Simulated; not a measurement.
## What a change does: band-structure calculation on Co$_{3}$W

System: Co$_{3}$W (8 atoms in the cell).
Method of run 1: DFT PBEsol, scalar-relativistic, plane waves, PAW, spin-polarised.

The structure comes from a database or a generator, so it may or may not be a known phase. Text and figures count atoms from 1; the logs count them from 0 in places.

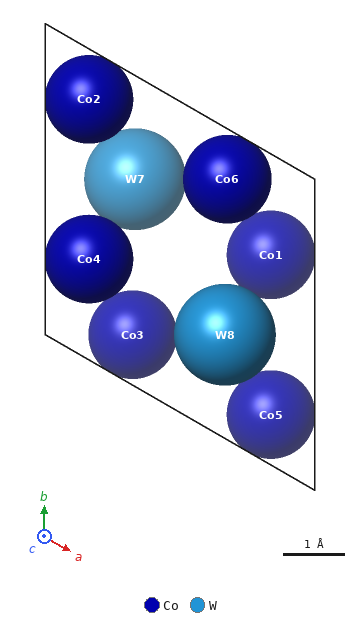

**Figure 1.** The structure as given in the input (spheres-only view of the cell of the calculation, along the c axis; atoms are numbered from 1 in the order of the input). An atom can appear more than once, as a periodic image.

### Input file, run 1
```yaml
crystal:
  lattice:
    - [5.1086544551, 0.0, 0.0]
    - [-2.5543272276, 4.4242245373, 0.0]
    - [0.0, 0.0, 4.095818336]
  atoms:
    - { symbol: Co, position: [0.8378536592, 0.6757073184, 0.25], spin: 0.43 }
    - { symbol: Co, position: [0.1621463408, 0.8378536592, 0.75], spin: 0.43 }
    - { symbol: Co, position: [0.3242926816, 0.1621463408, 0.25], spin: 0.43 }
    - { symbol: Co, position: [0.1621463408, 0.3242926816, 0.75], spin: 0.43 }
    - { symbol: Co, position: [0.8378536592, 0.1621463408, 0.25], spin: 0.43 }
    - { symbol: Co, position: [0.6757073184, 0.8378536592, 0.75], spin: 0.43 }
    - { symbol: W, position: [0.3333333333, 0.6666666667, 0.25], spin: -0.15 }
    - { symbol: W, position: [0.6666666667, 0.3333333333, 0.75], spin: -0.15 }
basis:
  ecutwfc: 420
kpoints:
  mp_grid: { grid: [12, 12, 10] }
  band_path:
    path:
      - [[0.0, 0.0, 0.0], [0.5, 0.0, 0.0], [0.33333333, 0.33333333, 0.0], [0.0, 0.0, 0.0], [0.0, 0.0, 0.5], [0.5, 0.0, 0.5], [0.33333333, 0.33333333, 0.5], [0.0, 0.0, 0.5]]
      - [[0.5, 0.0, 0.5], [0.5, 0.0, 0.0]]
      - [[0.33333333, 0.33333333, 0.5], [0.33333333, 0.33333333, 0.0]]
    npoints: 14
hamiltonian:
  xc: pbesol
scf:
  occupations: { method: gaussian, width: 0.1 }
  n_extra_bands: 20
output:
  forces: true
  stress: true
  eigenvalues: true
  populations: true
  dos: { projected: true, de: 0.02, nscf_kmesh: { grid: [15, 15, 12] } }
  bader: true
magnetization:
  spin_polarized: true
```

Command:
```bash
dft run input.yaml --threads 1 --pin off --max-ram 2560MiB --backend cpu --events-out ev --progress --plain --runs-dir out
```

Hardware: 1 thread of Arm Neoverse V1, 24 GiB of memory available, shared host.

### Output, shortened to warnings, some set-up lines, iterations and results (run 1)
```
Basis set: ecut = 420 eV, 1807 PW (Γ), exchange–correlation on 72×72×60 points (8 copies of the dense FFT grid, shifted against one another)
Symmetry: 24 space group operations
k-points: 114 of 1440
Initial density: superposition of atomic densities (chi_scale 0.1, normalization cell)
[...]
SCF iter   1: F=—  HF=-51071.358129 eV  |F-HF|=—  |Δ(HF+E_count)|=         —  Δρ=1.01e-1 (↑1.01e-1 ↓5.40e-2)  dr2=1.20e1  dr2_m=6.56e-1  M=0.800 μB ∫|m|=1.189 μB  β_m=0.30  …
SCF iter   2: F=—  HF=-51066.705700 eV  |F-HF|=—  |Δ(HF+E_count)|=    4.65e0  Δρ=2.64e-2 (↑2.64e-2 ↓2.47e-2)  dr2=2.25e0  dr2_m=9.12e-2  M=1.130 μB ∫|m|=1.676 μB  β_m=0.34  …
SCF iter   3: F=—  HF=-51068.723140 eV  |F-HF|=—  |Δ(HF+E_count)|=    2.02e0  Δρ=2.03e-2 (↑1.81e-2 ↓2.03e-2)  dr2=1.98e0  dr2_m=6.43e-3  M=1.339 μB ∫|m|=1.964 μB  β_m=0.67  …
SCF iter   4: F=—  HF=-51072.049051 eV  |F-HF|=—  |Δ(HF+E_count)|=    3.33e0  Δρ=2.65e-2 (↑2.65e-2 ↓1.24e-2)  dr2=1.53e0  dr2_m=4.78e-2  M=1.689 μB ∫|m|=2.525 μB  β_m=0.83  …
SCF iter   5: F=—  HF=-51072.002664 eV  |F-HF|=—  |Δ(HF+E_count)|=   4.64e-2  Δρ=1.13e-2 (↑1.13e-2 ↓1.07e-2)  dr2=2.81e-1  dr2_m=1.40e-4  M=1.704 μB ∫|m|=2.634 μB  β_m=0.92  …
SCF iter   6: F=—  HF=-51072.079563 eV  |F-HF|=—  |Δ(HF+E_count)|=   7.69e-2  Δρ=4.35e-3 (↑3.71e-3 ↓4.35e-3)  dr2=4.40e-2  dr2_m=9.10e-5  M=1.722 μB ∫|m|=2.661 μB  β_m=0.96  …
SCF iter   7: F=—  HF=-51072.082989 eV  |F-HF|=—  |Δ(HF+E_count)|=   3.43e-3  Δρ=1.77e-3 (↑1.77e-3 ↓3.00e-4)  dr2=2.23e-3  dr2_m=5.47e-4  M=1.735 μB ∫|m|=2.688 μB  β_m=0.98  …
SCF iter   8: F=—  HF=-51072.082811 eV  |F-HF|=—  |Δ(HF+E_count)|=   1.78e-4  Δρ=6.61e-4 (↑6.61e-4 ↓1.04e-4)  dr2=3.48e-4  dr2_m=1.02e-4  M=1.740 μB ∫|m|=2.703 μB  β_m=0.99  …
SCF iter   9: F=—  HF=-51072.082786 eV  |F-HF|=—  |Δ(HF+E_count)|=   2.55e-5  Δρ=1.98e-4 (↑1.98e-4 ↓1.37e-4)  dr2=6.39e-5  dr2_m=8.99e-7  M=1.744 μB ∫|m|=2.715 μB  β_m=0.99  …
SCF iter  10: F=—  HF=-51072.082781 eV  |F-HF|=—  |Δ(HF+E_count)|=   5.09e-6  Δρ=8.11e-5 (↑8.11e-5 ↓4.80e-5)  dr2=1.04e-5  dr2_m=2.71e-7  M=1.745 μB ∫|m|=2.716 μB  β_m=1.00  …
SCF iter  11: F=—  HF=-51072.082779 eV  |F-HF|=—  |Δ(HF+E_count)|=   2.00e-6  Δρ=1.46e-5 (↑1.46e-5 ↓8.82e-6)  dr2=5.58e-7  dr2_m=8.59e-9  M=1.745 μB ∫|m|=2.715 μB  β_m=1.00  …
SCF iter  12: F=—  HF=-51072.082779 eV  |F-HF|=—  |Δ(HF+E_count)|=   3.77e-8  Δρ=1.86e-6 (↑1.86e-6 ↓9.91e-7)  dr2=5.42e-9  dr2_m=2.12e-10  M=1.745 μB ∫|m|=2.715 μB  β_m=0.99  …
SCF iter  13: F=-51072.082779 eV  HF=-51072.082779 eV  |F-HF|=6.33e-9  |Δ(HF+E_count)|=  8.00e-11  Δρ=1.36e-6 (↑1.30e-6 ↓1.36e-6)  dr2=6.88e-9  dr2_m=1.84e-12  M=1.745 μB …
SCF 1 converged in 13 iterations: F = -51072.082779 eV  dr2 = 6.88e-9
NSCF: frozen V_eff on 129 k-points
NSCF: frozen V_eff on 189 k-points
SCF converged after 13 iterations
Magnetization: 1.7446 μB (65.8723 up, 64.1277 down)
Absolute magnetization: 2.7164 μB (∫|ρ↑−ρ↓|, with the PAW one-centre terms)
Spin contamination: 0.0471 ħ² per cell (⟨S²⟩ above its minimum at these occupations)
Per-site moments (μB) at R_I (Å): [(0.368749637804176, 1.0250826625568883), (0.3687496378041764, 1.0250826625568885), (0.36874963780417563, 1.025082662556888), (0.368749637804176, 1.0250826625568885), (0.36874963780417563, 1.025082662556888), (0.3687496378041761, 1.0250826625568885), …
Free energy (F): -51072.082779 eV
Harris-Foulkes:  -51072.082779 eV  (|F-HF|=6.33e-9)
Internal energy: -51072.058765 eV  (E = F + TS)
E sigma→0 (E₀):  -51072.070772 eV
Entropy (-TS):   -0.024014 eV (-3.002 meV/atom)
Fermi energy:    20.768895 eV
--- Per-component energies (eV) ---
  E_band       = -1459.149231
  E_kinetic    = 3637.883549
  E_local      = -18560.704551  (includes V_loc(G=0)·N_el)
  E_nonlocal   = 2728.569455
  E_hartree    = 7808.709043
  E_xc         = -1482.258441
  E_vxc        = -1711.531269  (∫ρ·V_xc dr)
  E_paw        = -25762.472299  (= ΣΔE_a)
  E_vpaw       = -3170.774164  (= ΣTr[D̂ρ^β])
  E_aug_tail   = 0.000235  (compensation charges beyond the density's cutoff)
  E_ewald      = -19443.359856
  E_core_change = 1.574100  (= ΣΔE_core)
  E_smearing   = -0.024014  (= −TS)
  E_closure    = -0.000000  (closes the sum)
  Σ components = -51072.082779   (vs F -51072.082779, Δ=0.00e0)
--- Forces (eV/Å), atoms counted from 1 ---
  atom   1  Co    -0.00000000     0.01536369     0.00000000
  atom   2  Co    -0.01330534     0.00768184     0.00000000
  atom   3  Co    -0.01330534    -0.00768184     0.00000000
  atom   4  Co     0.00000000    -0.01536369     0.00000000
  atom   5  Co     0.01330534    -0.00768184     0.00000000
  atom   6  Co     0.01330534     0.00768184     0.00000000
  atom   7  W      0.00000000     0.00000000     0.00000000
  atom   8  W     -0.00000000    -0.00000000     0.00000000
  max |Σ_I F_I| component: 1.27e-17 eV/Å
--- Stress (GPa, compression-positive) ---
      -10.409245      -0.000000       0.000000
       -0.000000     -10.409245       0.000000
        0.000000       0.000000     -10.620858
  P = ⅓ Tr σ = -10.4798 GPa (-104.798 kbar)
--- Löwdin populations: 8 sites ---
  site symbol       q [e]    m [muB]
     0     Co     16.7701     0.3712
     1     Co     16.7701     0.3712
     2     Co     16.7701     0.3712
     3     Co     16.7701     0.3712
     4     Co     16.7701     0.3712
     5     Co     16.7701     0.3712
     6      W     13.9333    -0.1974
[...]
```

The input of run 2 differs as follows (lines with − go, lines with + come):
```diff
-  xc: pbesol
+  xc: pbe
+  write_density: true
+  write_potential: true
+  elf: true
+  volumetric_format: npy
+checkpoint:
+  read: start.run
+  write: ck
+  compress: false
+  write_wavefunctions: false
+  write_every: 100000
```

What does this change do to the results?

The total energies belong to different methods, so their difference says nothing on which is more stable or more accurate. The net moment of the cell goes from 1.74 to 1.83 μB. The pressure goes from −10.48 to −0.01 GPa. The functional changes from PBEsol to PBE. Along LDA, PBEsol, PBE and RPBE the binding weakens and the preferred volume grows, so the same cell is under more pressure with the later ones.

### Output, shortened to warnings, some set-up lines, iterations and results (run 2)
```
Warning: checkpoint.read: spin seed differs: saved 0ef237164646…, current 1078800ac398…; the loaded state replaces the seed-built initial guess (but the starting_ns of a DFT+U solve that opens without the state's occupation matrices), so the run may converge into the producing seed's basin, or, where the symmetry group that follows from this deck's starting moments and starting_ns does not hold …
Basis set: ecut = 420 eV, 1807 PW (Γ), exchange–correlation on 72×72×60 points (8 copies of the dense FFT grid, shifted against one another)
Symmetry: 24 space group operations
k-points: 114 of 1440
Initial density: read from a saved state, or passed on in memory by an earlier SCF of this step, an earlier step, the calling program or the single point that the run made first
[...]
SCF iter   1: F=—  HF=-51527.295257 eV  |F-HF|=—  |Δ(HF+E_count)|=         —  Δρ=1.17e-6 (↑1.17e-6 ↓1.11e-6)  dr2=2.53e-9  dr2_m=3.84e-12  M=1.832 μB ∫|m|=2.900 μB  β_m=0.30  …
SCF iter   2: F=—  HF=-51527.295257 eV  |F-HF|=—  |Δ(HF+E_count)|=   3.49e-7  Δρ=1.39e-6 (↑1.39e-6 ↓1.34e-6)  dr2=4.77e-9  dr2_m=8.66e-13  M=1.832 μB ∫|m|=2.900 μB  β_m=0.30  …
SCF iter   3: F=-51527.295257 eV  HF=-51527.295257 eV  |F-HF|=5.17e-10  |Δ(HF+E_count)|=  4.15e-10  Δρ=4.99e-7 (↑4.99e-7 ↓4.73e-7)  dr2=5.16e-10  dr2_m=3.11e-13  M=1.832 μB …
SCF 1 converged in 3 iterations: F = -51527.295257 eV  dr2 = 5.16e-10
NSCF: frozen V_eff on 129 k-points
NSCF: frozen V_eff on 189 k-points
SCF converged after 3 iterations
Magnetization: 1.8322 μB (65.9161 up, 64.0839 down)
Absolute magnetization: 2.9007 μB (∫|ρ↑−ρ↓|, with the PAW one-centre terms)
Spin contamination: 0.0581 ħ² per cell (⟨S²⟩ above its minimum at these occupations)
Per-site moments (μB) at R_I (Å): [(0.3908629734788859, 1.0250826625568883), (0.39086297347888643, 1.0250826625568885), (0.39086297347888566, 1.025082662556888), (0.3908629734788859, 1.0250826625568885), (0.3908629734788861, 1.025082662556888), (0.3908629734788859, 1.0250826625568885), …
Free energy (F): -51527.295257 eV
Harris-Foulkes:  -51527.295257 eV  (|F-HF|=5.17e-10)
Internal energy: -51527.274703 eV  (E = F + TS)
E sigma→0 (E₀):  -51527.284980 eV
Entropy (-TS):   -0.020554 eV (-2.569 meV/atom)
Fermi energy:    20.962047 eV
--- Per-component energies (eV) ---
  E_band       = -1445.413672
  E_kinetic    = 3638.513624
  E_local      = -18558.225291  (includes V_loc(G=0)·N_el)
  E_nonlocal   = 2713.976364
  E_hartree    = 7826.985192
  E_xc         = -1493.819313
  E_vxc        = -1716.837781  (∫ρ·V_xc dr)
  E_paw        = -26211.345786  (= ΣΔE_a)
  E_vpaw       = -3176.815193  (= ΣTr[D̂ρ^β])
  E_aug_tail   = 0.000363  (compensation charges beyond the density's cutoff)
  E_ewald      = -19443.359856
  E_smearing   = -0.020554  (= −TS)
  E_closure    = 0.000000  (closes the sum)
  Σ components = -51527.295257   (vs F -51527.295257, Δ=0.00e0)
--- Forces (eV/Å), atoms counted from 1 ---
  atom   1  Co    -0.00000000     0.00448909     0.00000000
  atom   2  Co    -0.00388767     0.00224454     0.00000000
  atom   3  Co    -0.00388767    -0.00224454     0.00000000
  atom   4  Co     0.00000000    -0.00448909     0.00000000
  atom   5  Co     0.00388767    -0.00224454     0.00000000
  atom   6  Co     0.00388767     0.00224454     0.00000000
  atom   7  W     -0.00000000     0.00000000     0.00000000
  atom   8  W      0.00000000    -0.00000000     0.00000000
  max |Σ_I F_I| component: 1.68e-17 eV/Å
--- Stress (GPa, compression-positive) ---
       -0.015881      -0.000000       0.000000
       -0.000000      -0.015881       0.000000
        0.000000       0.000000       0.013209
  P = ⅓ Tr σ = -0.0062 GPa (-0.062 kbar)
--- Löwdin populations: 8 sites ---
  site symbol       q [e]    m [muB]
     0     Co     16.7729     0.3931
     1     Co     16.7729     0.3931
     2     Co     16.7729     0.3931
     3     Co     16.7729     0.3931
     4     Co     16.7729     0.3931
     5     Co     16.7729     0.3931
     6      W     13.9299    -0.2134
     7      W     13.9299    -0.2134
[...]
```

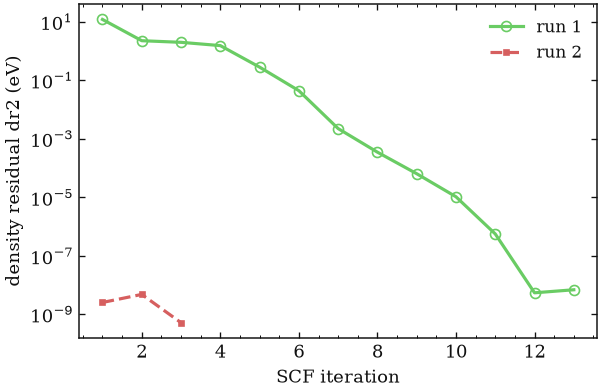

**Figure 2.** Convergence of the two runs: density residual dr2 against the SCF iteration. Run 1 takes 13 iterations in all, and run 2 takes 3.

### The two runs side by side

| quantity | run 1 | run 2 |
| --- | --- | --- |
| outcome | converged | converged |
| free energy per atom (eV) | −6384.0103 | −6440.9119 |
| energy per atom, smearing taken to zero (eV) | −6384.0088 | −6440.9106 |
| gap on the mesh (eV) | 0.00 | 0.00 |
| net moment of the cell (μB) | 1.74 | 1.83 |
| absolute moment of the cell (μB) | 2.72 | 2.90 |
| pressure (GPa) | −10.48 | −0.01 |
| largest force (eV/Å) | 0.015 | 0.004 |
| irreducible k-points | 114 | 114 |
| plane waves at Γ | 1807 | 1807 |
| wall time (shared host) | 9.5 min | 8.6 min |

For both runs: Spin–orbit coupling is left out, which matters for W. For run 1: The cell is under a tension of 10.5 GPa at this level, so it is not at its volume of zero pressure. For run 2: Warnings: no lower state was ruled out.
